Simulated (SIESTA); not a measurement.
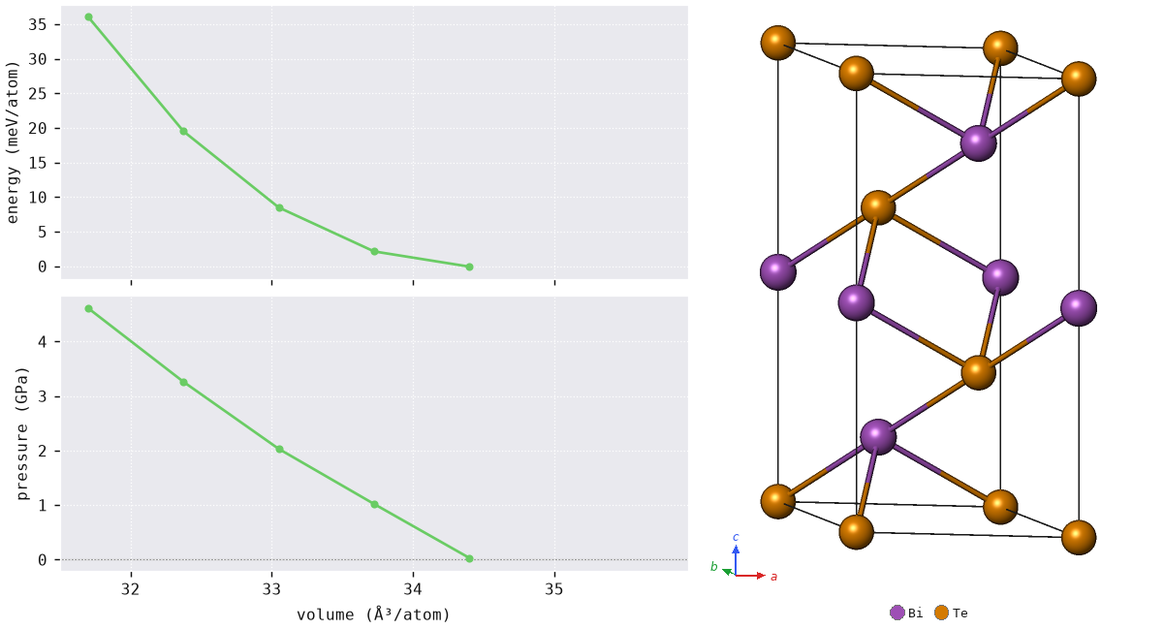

Plotted: energy and pressure against volume for BiTe, space group R-3m (No. 166). The conventional cell is drawn beside the plot.

Cell as given: a = 4.339 Å, b = 4.339 Å, c = 4.339 Å, α = 67.88°, β = 67.88°, γ = 67.88°; 2 atoms.

Calculation (SIESTA 5.4.2): DFT in numerical atomic orbitals with pseudopotentials, no spin polarisation; energies at scaled volumes of the given cell, shape and fractions fixed, counted from the fit's minimum, third-order Birch-Murnaghan fit. Level: PBE.

- k mesh: 7×7×7
- occupations: Fermi–Dirac
- smearing width: 0.05 eV
- potentials: PseudoDojo 0.4 standard, converted to PSML, two zetas on semicore shells
- program settings: basis DZP, mesh cutoff 500 Ry

The points at volume 35.07 Å³/atom and 35.75 Å³/atom are left out of the plot. What values does the calculation give there?

| volume (Å³/atom) | energy (meV/atom) | pressure (GPa) |
| --- | --- | --- |
| 35.07 | 1.82 | −0.88 |
| 35.75 | 7.14 | −1.61 |

Note: mulliken charges of long orbitals; spin-orbit coupling left out, heavy elements; the atomic fractions, and in a volume scan the shape, are frozen while scaling, which makes layered, chain and framework solids too stiff.

Run time: the PBE equation of state behind this (2 atoms in its input) took 4 min on one thread of AMD EPYC 7R43 (Zen 3). The host was shared with other jobs, which can slow a run.
